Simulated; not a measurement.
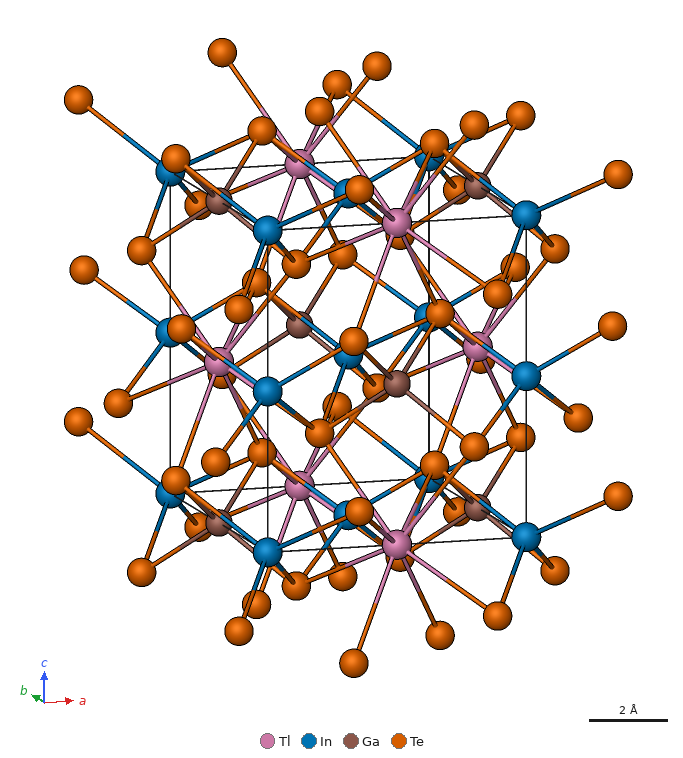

Crystal structure, ball-and-stick style, seen slightly off an axis. One conventional unit cell is framed, with atoms on its boundary repeated. Some atoms of the next cells are drawn as well.

TlIn2GaTe4, space group I222 (No. 23), a = 7.013 Å, b = 8.443 Å, c = 8.482 Å, α = 90.00°, β = 90.00°, γ = 90.00°. Starting structure: a structure listed in the Materials Project. Earlier steps of the study, as a rule a relaxation of our own, may have changed the cell and positions, so they can lie some per cent off the listed ones. It went into a calculation with the program.

This one geometry was computed with an electronic-structure code (DFT, plane waves, PAW) at three levels of theory: r2SCAN, PBE and HSE06.

### How does the band gap change with the level of theory?

PBE: a gap of 0.07 eV, indirect; r2SCAN: a gap of 0.31 eV, indirect; HSE06: a gap of 0.53 eV, indirect.

### Collect the results in a table.

| level | cutoff (eV) | k-mesh of the run's cell | gap (eV) | pressure (GPa) |
| --- | --- | --- | --- | --- |
| r2SCAN | 500 | 6×6×6 | 0.31 | 0.9 |
| PBE | 420 | 6×6×6 | 0.07 | 1.8 |
| HSE06 | 420 | 4×4×4 | 0.53 | 0.6 |

Gaps are taken on the k-mesh, the band path or extra points of each run.

Wall time of the runs with 8 atoms in the input: PBE band structure, 56 s; r2SCAN single point, 61 s; HSE06 single point, 10 min. They ran on 4 threads of Arm Neoverse V1. The times give a sense of scale, and aren't a controlled comparison. The hosts were shared, so the times are rough. The program was a development build.
